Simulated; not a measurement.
**Run report: C$_{28}$H, geometry relaxation (part 1 of 3)**

C$_{28}$H (defect cell, 29 atoms in the cell), computed with DFT PBE, scalar-relativistic, plane waves, PAW, no spin polarisation.

The structure derives from a Materials Project entry. It belongs to a series of runs on one base structure; here: H interstitial, charge +0, atoms relaxed.

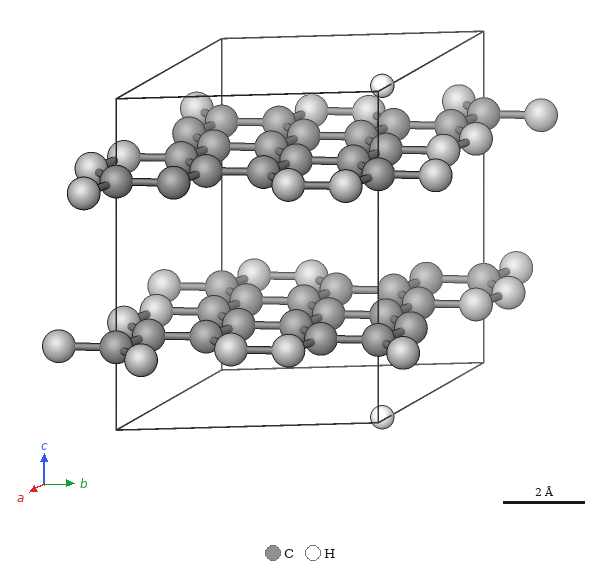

*The structure as given in the input (ball-and-stick view of the cell of the calculation, seen slightly off an axis; neighbours outside the cell are drawn fainter). An atom can appear more than once, as a periodic image.*

Input
```yaml
crystal:
  lattice:
    - [1.2332663983, -6.4082401833, 0.0]
    - [4.9330655932, 4.2721601222, 0.0]
    - [0.0, 0.0, 8.4654490661]
  atoms:
    - { symbol: C, position: [0.8571428571, 0.2857142857, 0.25] }
    - { symbol: C, position: [0.4285714286, 0.1428571429, 0.25] }
    - { symbol: C, position: [0.0, 0.0, 0.25] }
    - { symbol: C, position: [0.7142857143, 0.5714285714, 0.25] }
    - { symbol: C, position: [0.2857142857, 0.4285714286, 0.25] }
    - { symbol: C, position: [0.5714285714, 0.8571428571, 0.25] }
    - { symbol: C, position: [0.1428571429, 0.7142857143, 0.25] }
    - { symbol: C, position: [0.8571428571, 0.2857142857, 0.75] }
    - { symbol: C, position: [0.4285714286, 0.1428571429, 0.75] }
    - { symbol: C, position: [0.0, 0.0, 0.75] }
    - { symbol: C, position: [0.7142857143, 0.5714285714, 0.75] }
    - { symbol: C, position: [0.2857142857, 0.4285714286, 0.75] }
    - { symbol: C, position: [0.5714285714, 0.8571428571, 0.75] }
    - { symbol: C, position: [0.1428571429, 0.7142857143, 0.75] }
    - { symbol: C, position: [0.6666666667, 0.3333333333, 0.25] }
    - { symbol: C, position: [0.2380952381, 0.1904761905, 0.25] }
    - { symbol: C, position: [0.8095238095, 0.0476190476, 0.25] }
    - { symbol: C, position: [0.5238095238, 0.619047619, 0.25] }
    - { symbol: C, position: [0.0952380952, 0.4761904762, 0.25] }
    - { symbol: C, position: [0.380952381, 0.9047619048, 0.25] }
    - { symbol: C, position: [0.9523809524, 0.7619047619, 0.25] }
    - { symbol: C, position: [0.9047619048, 0.5238095238, 0.75] }
    - { symbol: C, position: [0.4761904762, 0.380952381, 0.75] }
    - { symbol: C, position: [0.0476190476, 0.2380952381, 0.75] }
    - { symbol: C, position: [0.7619047619, 0.8095238095, 0.75] }
    - { symbol: C, position: [0.3333333333, 0.6666666667, 0.75] }
    - { symbol: C, position: [0.619047619, 0.0952380952, 0.75] }
    - { symbol: C, position: [0.1904761905, 0.9523809524, 0.75] }
    - { symbol: H, position: [0.8470352405, 0.9534711547, -0.0099366367] }
basis:
  ecutwfc: 420
  xc_grid: 2
kpoints:
  mp_grid: { grid: [4, 4, 3], shift: [0.0, 0.0, 0.0] }
hamiltonian:
  xc: pbe
scf:
  occupations: { method: gaussian, width: 0.1 }
output:
  forces: true
  stress: false
  eigenvalues: true
  write_density: true
  write_potential: true
  elf: true
  volumetric_format: npy
relax:
  adjacent_minimum: "off"
  f_tol: 0.02
  max_steps: 60
```

Launched with:
```bash
dft run input.yaml --threads 4 --pin off --max-ram 10240MiB --backend cpu --events-out ev --progress --plain --runs-dir out
```

Output
```
Engine: dft, x86_64-unknown-linux-gnu
Pseudopotentials: kind: paw
Pseudopotential: C, paw, valence charge 4, recommended cutoff 420 eV (normal), C.paw
Pseudopotential: H, paw, valence charge 1, recommended cutoff 420 eV (normal), H.paw
Functional definition: PBE
  parameter kappa = 0.804
  parameter beta = 0.06672455060314922
  exchange = pbe_x(kappa = kappa, mu = beta*pi^2/3)
  correlation = pbe_c(beta = beta)
Crystal: 29 atoms, lattice volume = 312.214 Å³
Basis set: ecut = 420 eV, 6089 PW (Γ), exchange–correlation on 90×90×120 points (8 copies of the dense FFT grid, shifted against one another)
Bands: 86, of which v1, the nominal top of the filled ones, is band 57 counted from 1 (56 counted from 0)
Symmetry: 1 space group operations
Space group: P1 (ITA 1), of the structure as read, at distance tolerance 6.8e-5 Å
k-points: 26 of 48 (time reversal used)
Non-local potential: C, projectors of the file, l = 0: 2, l = 1: 2, l = 2: 1
Non-local potential: H, projectors of the file, l = 0: 2, l = 1: 1
PAW form: soft (Blöchl's): semilocal exchange-correlation on the pseudo side does not see the compensation charge
PAW one-centre angular grid: C, 110 points (default); XC on 64 Gauss nodes
PAW one-centre angular grid: H, 110 points (default); XC on 64 Gauss nodes
Initial density: superposition of atomic densities (neutral atoms: chi_scale 0, normalization atom), corrected by the library's trained network
Initial wavefunctions: pseudopotential atomic-orbital guess
Functional: x = pbe(κ = 0.804, μ = 0.2195149727645171), c = pbe(β = 0.06672455060314922)
SCF iter   1: F=—  HF=-7039.246073 eV  |F-HF|=—  |Δ(HF+E_count)|=         —  Δρ=5.42e-3  dr2=1.90e-1  ethr=1.77e-3  ⟨swp⟩=12.5  Hψ=14534  notcnv=0  defer=209
preconditioner: auto → LDOS  [metal: Δε(μ)=0.013 eV  Ē_g=15.154 eV  σ=0.100 eV  W_gap=0.07  n_scr=60 (ndim 8)  ℏωp=22.3 eV  f_vac=0.196  D(μ)=7.34/eV (n_scr^D=40)  β→1.0]
SCF iter   2: F=—  HF=-7039.254187 eV  |F-HF|=—  |Δ(HF+E_count)|=   8.11e-3  Δρ=3.45e-3  dr2=8.64e-2  ethr=1.68e-4  ⟨swp⟩=2.0  Hψ=3913  notcnv=0  defer=584
SCF iter   3: F=—  HF=-7039.234038 eV  |F-HF|=—  |Δ(HF+E_count)|=   2.01e-2  Δρ=9.37e-4  dr2=5.08e-3  ethr=7.64e-5  ⟨swp⟩=2.0  Hψ=2607  notcnv=0  defer=584
SCF iter   4: F=—  HF=-7039.234191 eV  |F-HF|=—  |Δ(HF+E_count)|=   1.53e-4  Δρ=4.40e-4  dr2=7.16e-4  ethr=4.50e-6  ⟨swp⟩=2.0  Hψ=2873  notcnv=0  defer=580
SCF iter   5: F=—  HF=-7039.234395 eV  |F-HF|=—  |Δ(HF+E_count)|=   2.04e-4  Δρ=2.89e-4  dr2=3.89e-4  ethr=6.34e-7  ⟨swp⟩=2.0  Hψ=3027  notcnv=0  defer=580
SCF iter   6: F=—  HF=-7039.234390 eV  |F-HF|=—  |Δ(HF+E_count)|=   5.41e-6  Δρ=2.04e-4  dr2=2.18e-4  ethr=3.44e-7  ⟨swp⟩=2.0  Hψ=2770  notcnv=0  defer=577
SCF iter   7: F=—  HF=-7039.234389 eV  |F-HF|=—  |Δ(HF+E_count)|=   5.06e-7  Δρ=1.66e-4  dr2=1.61e-4  ethr=1.93e-7  ⟨swp⟩=1.2  Hψ=1842  notcnv=0  defer=571
SCF iter   8: F=—  HF=-7039.234374 eV  |F-HF|=—  |Δ(HF+E_count)|=   1.50e-5  Δρ=1.21e-4  dr2=8.56e-5  ethr=1.43e-7  ⟨swp⟩=2.0  Hψ=1776  notcnv=0  defer=571
SCF iter   9: F=—  HF=-7039.234361 eV  |F-HF|=—  |Δ(HF+E_count)|=   1.34e-5  Δρ=6.06e-5  dr2=2.11e-5  ethr=7.58e-8  ⟨swp⟩=2.4  Hψ=2774  notcnv=0  defer=571
SCF iter  10: F=-7039.234355 eV  HF=-7039.234359 eV  |F-HF|=3.70e-6  |Δ(HF+E_count)|=   1.93e-6  Δρ=2.93e-5  dr2=5.81e-6  ethr=8.85e-9  ⟨swp⟩=22.3  Hψ=22384  notcnv=0
SCF 1 converged in 10 iterations: F = -7039.234355 eV  dr2 = 5.81e-6
  greatest PAW one-centre occupation: 0.674 electrons in one spin orbital (limit 2), on the C atom at site 24 (counted from 0), in its partial waves of l = 0
relax step   1: F+E_penalty+E_count = -7039.23435509 eV  Δ(F+E_penalty+E_count) = +0.000e0 eV  max|allowed force component| = 3.308e-1 eV/Å  Δτ_max = 0.0000 Å  (10 SCF iters, dr2 threshold 1.00e-5 eV, accepted)
Initial density: handed on by an earlier stage of this run
Initial wavefunctions: those handed on with the density
iter 1 solved again at ethr=8.62e-4 eV; its pass at ethr=3.10e-3 eV (dr2=9.74e-1 eV) is discarded
SCF iter   1: F=—  HF=-7039.547755 eV  |F-HF|=—  |Δ(HF+E_count)|=         —  Δρ=2.20e-2  dr2=9.73e-1  ethr=8.62e-4  ⟨swp⟩=1.0  Hψ=8174  notcnv=0  defer=572
preconditioner: auto → LDOS  [metal: Δε(μ)=0.011 eV  Ē_g=15.123 eV  σ=0.100 eV  W_gap=0.06  n_scr=60 (ndim 8)  ℏωp=22.3 eV  f_vac=0.205  D(μ)=6.79/eV (n_scr^D=40)  β→1.0]
SCF iter   2: F=—  HF=-7039.502212 eV  |F-HF|=—  |Δ(HF+E_count)|=   4.55e-2  Δρ=9.76e-3  dr2=8.03e-1  ethr=8.61e-4  ⟨swp⟩=3.0  Hψ=3582  notcnv=0  defer=572
SCF iter   3: F=—  HF=-7039.276282 eV  |F-HF|=—  |Δ(HF+E_count)|=   2.26e-1  Δρ=1.64e-3  dr2=8.41e-3  ethr=7.10e-4  ⟨swp⟩=2.0  Hψ=2790  notcnv=0  defer=572
SCF iter   4: F=—  HF=-7039.273968 eV  |F-HF|=—  |Δ(HF+E_count)|=   2.31e-3  Δρ=3.89e-4  dr2=7.42e-4  ethr=7.44e-6  ⟨swp⟩=2.0  Hψ=3277  notcnv=0  defer=572
SCF iter   5: F=—  HF=-7039.273639 eV  |F-HF|=—  |Δ(HF+E_count)|=   3.29e-4  Δρ=2.42e-4  dr2=3.83e-4  ethr=6.56e-7  ⟨swp⟩=2.0  Hψ=3143  notcnv=0  defer=572
SCF iter   6: F=—  HF=-7039.273610 eV  |F-HF|=—  |Δ(HF+E_count)|=   2.84e-5  Δρ=1.79e-4  dr2=2.02e-4  ethr=3.39e-7  ⟨swp⟩=2.0  Hψ=2660  notcnv=0  defer=572
SCF iter   7: F=—  HF=-7039.273601 eV  |F-HF|=—  |Δ(HF+E_count)|=   9.46e-6  Δρ=1.45e-4  dr2=1.24e-4  ethr=1.78e-7  ⟨swp⟩=1.8  Hψ=1684  notcnv=0  defer=572
SCF iter   8: F=—  HF=-7039.273588 eV  |F-HF|=—  |Δ(HF+E_count)|=   1.31e-5  Δρ=1.10e-4  dr2=6.35e-5  ethr=1.10e-7  ⟨swp⟩=2.1  Hψ=2090  notcnv=0  defer=572
SCF iter   9: F=—  HF=-7039.273582 eV  |F-HF|=—  |Δ(HF+E_count)|=   6.32e-6  Δρ=7.03e-5  dr2=2.43e-5  ethr=5.62e-8  ⟨swp⟩=2.0  Hψ=2605  notcnv=0  defer=572
SCF iter  10: F=-7039.273576 eV  HF=-7039.273579 eV  |F-HF|=3.36e-6  |Δ(HF+E_count)|=   2.47e-6  Δρ=3.37e-5  dr2=5.97e-6  ethr=6.05e-9  ⟨swp⟩=18.2  Hψ=20510  notcnv=0
SCF 2 converged in 10 iterations: F = -7039.273576 eV  dr2 = 5.97e-6
[... from here on the iterations of each SCF are left out, up to the last one ...]
relax step   2: F+E_penalty+E_count = -7039.27357580 eV  Δ(F+E_penalty+E_count) = -3.922e-2 eV  max|allowed force component| = 2.052e-1 eV/Å  Δτ_max = 0.1100 Å  (10 SCF iters, dr2 threshold 6.84e-6 eV, accepted)
preconditioner: auto → LDOS  [metal: Δε(μ)=0.070 eV  Ē_g=15.130 eV  σ=0.100 eV  W_gap=0.35  n_scr=60 (ndim 8)  ℏωp=22.3 eV  f_vac=0.206  D(μ)=5.91/eV (n_scr^D=22)  β→1.0]
SCF 3 converged in 8 iterations: F = -7039.300808 eV  dr2 = 2.45e-6
relax step   3: F+E_penalty+E_count = -7039.30080754 eV  Δ(F+E_penalty+E_count) = -2.723e-2 eV  max|allowed force component| = 2.625e-1 eV/Å  Δτ_max = 0.1485 Å  (8 SCF iters, dr2 threshold 2.63e-6 eV, accepted)
preconditioner: auto → LDOS  [metal: Δε(μ)=0.068 eV  Ē_g=15.140 eV  σ=0.100 eV  W_gap=0.36  n_scr=60 (ndim 8)  ℏωp=22.3 eV  f_vac=0.207  D(μ)=3.40/eV (n_scr^D=20)  β→1.0]
SCF 4 converged in 8 iterations: F = -7039.385044 eV  dr2 = 2.05e-5
relax step   4: F+E_penalty+E_count = -7039.38504407 eV  Δ(F+E_penalty+E_count) = -8.424e-2 eV  max|allowed force component| = 5.467e-1 eV/Å  Δτ_max = 0.1959 Å  (8 SCF iters, dr2 threshold 2.65e-5 eV, accepted)
preconditioner: auto → LDOS  [metal: Δε(μ)=0.094 eV  Ē_g=15.154 eV  σ=0.100 eV  W_gap=0.43  n_scr=60 (ndim 8)  ℏωp=22.3 eV  f_vac=0.209  D(μ)=2.24/eV (n_scr^D=8)  β→1.0]
SCF 5 converged in 8 iterations: F = -7039.543415 eV  dr2 = 1.25e-5
relax step   5: F+E_penalty+E_count = -7039.54341502 eV  Δ(F+E_penalty+E_count) = -1.584e-1 eV  max|allowed force component| = 1.222e0 eV/Å  Δτ_max = 0.1939 Å  (8 SCF iters, dr2 threshold 1.00e-4 eV, accepted)
preconditioner: auto → LDOS  [metal: Δε(μ)=0.007 eV  Ē_g=15.184 eV  σ=0.100 eV  W_gap=0.04  n_scr=60 (ndim 8)  ℏωp=22.3 eV  f_vac=0.214  D(μ)=3.52/eV (n_scr^D=20)  β→1.0]
SCF 6 converged in 8 iterations: F = -7039.907948 eV  dr2 = 2.09e-5
relax step   6: F+E_penalty+E_count = -7039.90794779 eV  Δ(F+E_penalty+E_count) = -3.645e-1 eV  max|allowed force component| = 2.087e0 eV/Å  Δτ_max = 0.1949 Å  (8 SCF iters, dr2 threshold 1.00e-4 eV, accepted)
preconditioner: auto → LDOS  [metal: Δε(μ)=0.075 eV  Ē_g=15.234 eV  σ=0.100 eV  W_gap=0.41  n_scr=60 (ndim 8)  ℏωp=22.3 eV  f_vac=0.220  D(μ)=3.45/eV (n_scr^D=20)  β→1.0]
SCF 7 converged in 9 iterations: F = -7040.412149 eV  dr2 = 8.94e-6
relax step   7: F+E_penalty+E_count = -7040.41214869 eV  Δ(F+E_penalty+E_count) = -5.042e-1 eV  max|allowed force component| = 1.385e0 eV/Å  Δτ_max = 0.1949 Å  (9 SCF iters, dr2 threshold 1.00e-4 eV, accepted)
preconditioner: auto → LDOS  [metal: Δε(μ)=0.050 eV  Ē_g=15.224 eV  σ=0.100 eV  W_gap=0.28  n_scr=60 (ndim 8)  ℏωp=22.3 eV  f_vac=0.221  D(μ)=8.47/eV (n_scr^D=52)  β→1.0]
SCF 8 converged in 9 iterations: F = -7040.595088 eV  dr2 = 4.47e-5
relax step   8: F+E_penalty+E_count = -7040.59508802 eV  Δ(F+E_penalty+E_count) = -1.829e-1 eV  max|allowed force component| = 2.824e0 eV/Å  Δτ_max = 0.1963 Å  (9 SCF iters, dr2 threshold 1.00e-4 eV, accepted)
preconditioner: auto → LDOS  [metal: Δε(μ)=0.057 eV  Ē_g=15.174 eV  σ=0.100 eV  W_gap=0.32  n_scr=60 (ndim 8)  ℏωp=22.3 eV  f_vac=0.217  D(μ)=7.95/eV (n_scr^D=52)  β→1.0]
SCF 9 converged in 9 iterations: F = -7040.691708 eV  dr2 = 3.86e-5
relax step   9: F+E_penalty+E_count = -7040.69170811 eV  Δ(F+E_penalty+E_count) = -9.662e-2 eV  max|allowed force component| = 1.163e0 eV/Å  Δτ_max = 0.1967 Å  (9 SCF iters, dr2 threshold 1.00e-4 eV, accepted)
preconditioner: auto → LDOS  [metal: Δε(μ)=0.083 eV  Ē_g=15.207 eV  σ=0.100 eV  W_gap=0.44  n_scr=60 (ndim 8)  ℏωp=22.3 eV  f_vac=0.218  D(μ)=7.19/eV (n_scr^D=40)  β→1.0]
SCF 10 converged in 8 iterations: F = -7040.730144 eV  dr2 = 3.69e-5
relax step  10: F+E_penalty+E_count = -7040.73014355 eV  Δ(F+E_penalty+E_count) = -3.844e-2 eV  max|allowed force component| = 1.014e0 eV/Å  Δτ_max = 0.1014 Å  (8 SCF iters, dr2 threshold 1.00e-4 eV, accepted)
preconditioner: auto → LDOS  [metal: Δε(μ)=0.086 eV  Ē_g=15.206 eV  σ=0.100 eV  W_gap=0.46  n_scr=60 (ndim 8)  ℏωp=22.3 eV  f_vac=0.218  D(μ)=7.59/eV (n_scr^D=52)  β→1.0]
SCF 11 converged in 7 iterations: F = -7040.763813 eV  dr2 = 3.46e-5
relax step  11: F+E_penalty+E_count = -7040.76381272 eV  Δ(F+E_penalty+E_count) = -3.367e-2 eV  max|allowed force component| = 1.624e-1 eV/Å  Δτ_max = 0.0266 Å  (7 SCF iters, dr2 threshold 1.00e-4 eV, accepted)
preconditioner: auto → LDOS  [insulator: Δε(μ)=0.098 eV  Ē_g=15.202 eV  σ=0.100 eV  W_gap=0.51  n_scr=60 (ndim 8)  ℏωp=22.3 eV  f_vac=0.219  D(μ)=7.33/eV (n_scr^D=40)  ε∞_Penn≈3.2  β→1.0]
SCF 12 converged in 10 iterations: F = -7040.767782 eV  dr2 = 4.58e-7
  greatest PAW one-centre occupation: 0.674 electrons in one spin orbital (limit 2), on the C atom at site 26 (counted from 0), in its partial waves of l = 0
relax step  12: F+E_penalty+E_count = -7040.76778234 eV  Δ(F+E_penalty+E_count) = -3.970e-3 eV  max|allowed force component| = 1.867e-2 eV/Å  Δτ_max = 0.0266 Å  (10 SCF iters, dr2 threshold 1.65e-6 eV, accepted)
iter 1 solved again at ethr=3.99e-10 eV; its pass at ethr=3.10e-3 eV (dr2=4.51e-7 eV) is discarded
SCF iter   1: F=—  HF=-7040.767859 eV  |F-HF|=—  |Δ(HF+E_count)|=         —  Δρ=1.06e-5  dr2=4.53e-7  ethr=3.99e-10  ⟨swp⟩=2.0  Hψ=5485  notcnv=0
preconditioner: auto → LDOS  [insulator: Δε(μ)=0.099 eV  Ē_g=15.200 eV  σ=0.100 eV  W_gap=0.51  n_scr=60 (ndim 8)  ℏωp=22.3 eV  f_vac=0.219  D(μ)=7.27/eV (n_scr^D=40)  ε∞_Penn≈3.2  β→1.0]
SCF iter   2: F=—  HF=-7040.767783 eV  |F-HF|=—  |Δ(HF+E_count)|=   7.62e-5  Δρ=1.04e-5  dr2=5.71e-7  ethr=3.99e-10  ⟨swp⟩=2.8  Hψ=3296  notcnv=0
SCF iter   3: F=—  HF=-7040.767783 eV  |F-HF|=—  |Δ(HF+E_count)|=   6.77e-8  Δρ=5.91e-6  dr2=1.95e-7  ethr=3.99e-10  ⟨swp⟩=2.1  Hψ=3041  notcnv=0
SCF iter   4: F=—  HF=-7040.767783 eV  |F-HF|=—  |Δ(HF+E_count)|=   5.09e-9  Δρ=4.98e-6  dr2=1.19e-7  ethr=1.72e-10  ⟨swp⟩=2.0  Hψ=2819  notcnv=0
SCF iter   5: F=-7040.767783 eV  HF=-7040.767783 eV  |F-HF|=3.02e-9  |Δ(HF+E_count)|=   2.77e-8  Δρ=1.94e-6  dr2=1.46e-8  ethr=8.85e-11  ⟨swp⟩=9.5  Hψ=13589  notcnv=0
SCF 13 converged in 5 iterations: F = -7040.767783 eV  dr2 = 1.46e-8
relax step  13: F+E_penalty+E_count = -7040.76778259 eV  Δ(F+E_penalty+E_count) = -2.457e-7 eV  max|allowed force component| = 1.883e-2 eV/Å  Δτ_max = 0.0000 Å  (5 SCF iters, accepted)
```

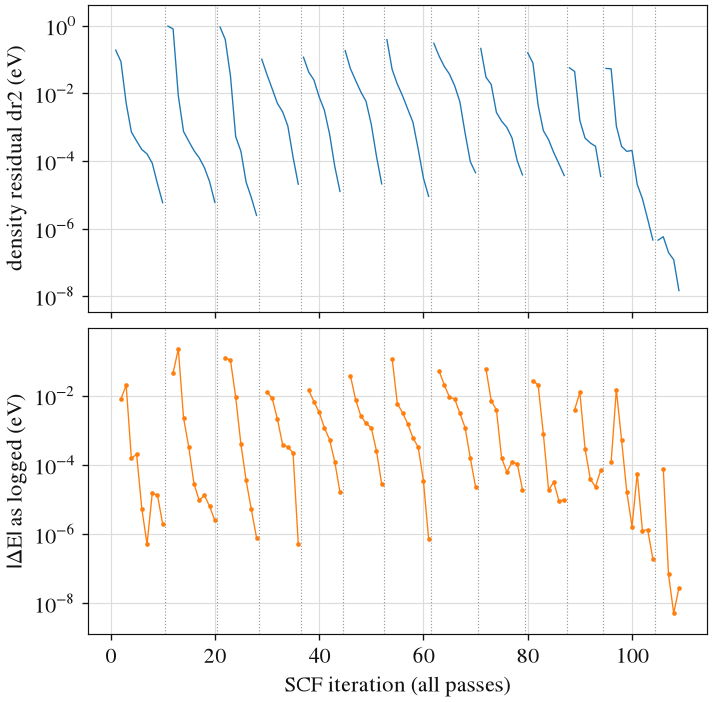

*Convergence of the self-consistent field: density residual dr2 and size of the energy change against the SCF iteration. The dotted lines part the SCF passes of the relaxation: geometry steps, rejected trials and re-solves on a re-selected basis.*

The 13 passes take 5 to 10 iterations each, 109 in all.

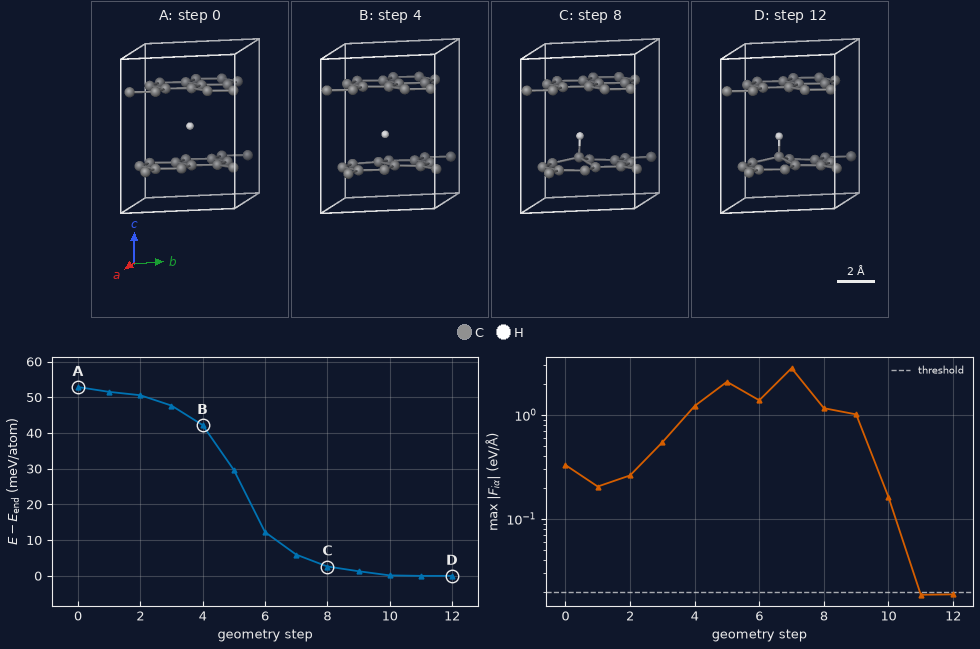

*Frames of the relaxation (ball-and-stick view of the cell of the calculation (origin shifted), seen slightly off an axis) above the curves, on which the letters mark them (the first geometry is step 0 here and step 1 in the log).*

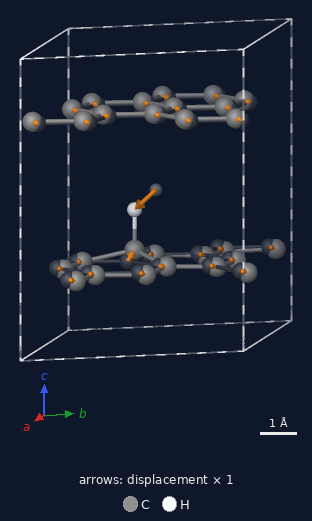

*Start (faint) and end (solid) with the displacements as orange arrows, at true length (ball-and-stick view of the cell of the calculation (origin shifted), seen slightly off an axis).*

The largest move is that of H29, 0.88 Å. By element the largest moves are H 0.88 Å, C 0.36 Å. The lattice vectors keep their values. Among the contacts that change: C25–H29 2.191 → 1.129 Å, C10–C25 1.424 → 1.491 Å, C10–C24 1.424 → 1.407 Å, C12–C26 1.424 → 1.435 Å. New near contacts form: C25–H29 (2.19 → 1.13 Å). Among the angles that change: C10–C25–C11 120.0° → 115.8°. After 12 geometry steps the energy has fallen by 52.9 meV per atom. The largest force component goes from 0.33 to 0.019 eV/Å. (Atoms are counted from 1 in the order of the input.)

```
SCF converged after 5 iterations
Free energy (F): -7040.767783 eV
Harris-Foulkes:  -7040.767783 eV  (|F-HF|=3.02e-9)
Internal energy: -7040.731455 eV  (E = F + TS)
E sigma→0 (E₀):  -7040.749619 eV
Entropy (-TS):   -0.036328 eV (-1.253 meV/atom)
Fermi energy:    4.984153 eV
--- Per-component energies (eV) ---
  E_band       = -492.697559
  E_kinetic    = 2560.666291
  E_local      = -6235.125537  (includes V_loc(G=0)·N_el)
  E_nonlocal   = 765.696915
  E_hartree    = 2141.337133
  E_xc         = -1352.905180
  E_vxc        = -1675.379583  (∫ρ·V_xc dr)
  E_paw        = -2782.215665  (= ΣΔE_a)
  E_vpaw       = -191.228812  (= ΣTr[D̂ρ^β])
  E_aug_tail   = -0.001095  (compensation charges beyond the density's cutoff)
  E_ewald      = -2138.184315
  E_smearing   = -0.036328  (= −TS)
  E_closure    = 0.000000  (closes the sum)
  Σ components = -7040.767783   (vs F -7040.767783, Δ=0.00e0)
```

The PBE relaxation behind this (29 atoms in its input) took 14 min on 4 threads of AMD EPYC (Zen 3), with a peak memory of 1.2 GiB. The host was shared, and the program was a development build.
